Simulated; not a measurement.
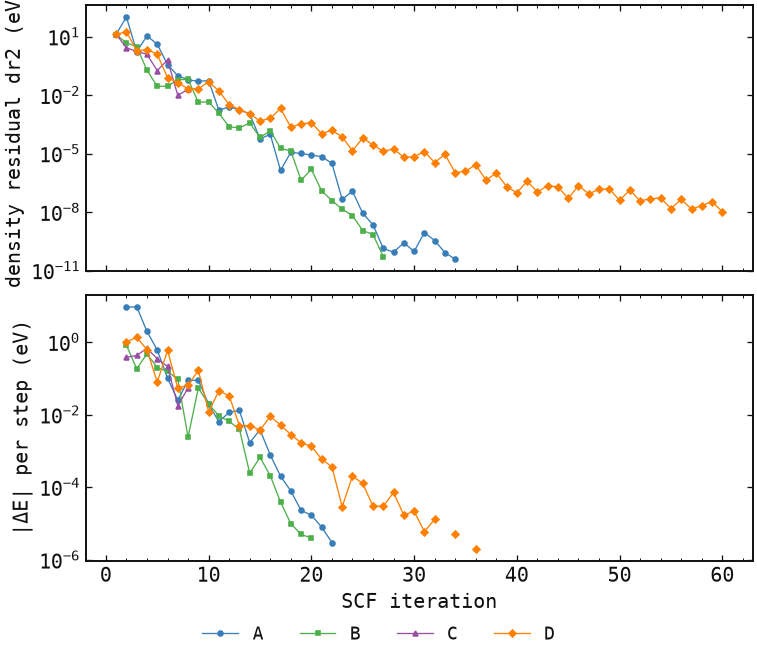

The same cell was run with different SCF settings; each curve is one run.
- system: MgCrO4 (Cmcm, 12 atoms in the cell)
- method: unnamed code, DFT, PBE+U, PAW, plane waves, scalar-relativistic; cutoff 420 eV, 4×4×3 k-mesh, Gaussian smearing of 0.02 eV, collinear spins, U = 5.8 eV on Cr d

Match the curves to the settings.
1. Broyden, beta 0.3, history 3, no preconditioner
2. Broyden, beta 0.5, history 8, no preconditioner
3. Broyden, beta 0.4, magnetisation mixing 2.0
4. iteration limit 8

Answer. A is 2 (Broyden, beta 0.5, history 8, no preconditioner): it converged in 34 iterations.
B is 3 (Broyden, beta 0.4, magnetisation mixing 2.0): it converged in 27 iterations.
C is 4 (iteration limit 8): it stopped unconverged after 8 (cut off while converging fast).
D is 1 (Broyden, beta 0.3, history 3, no preconditioner): it converged in 60 iterations.

Timing: 4 timed runs behind this (inputs of 12 atoms; 1 unconverged or failed) lasted 15 to 90 s of wall time each, on 2 threads of Arm Neoverse V1. The hosts were shared, and the program was a development build.
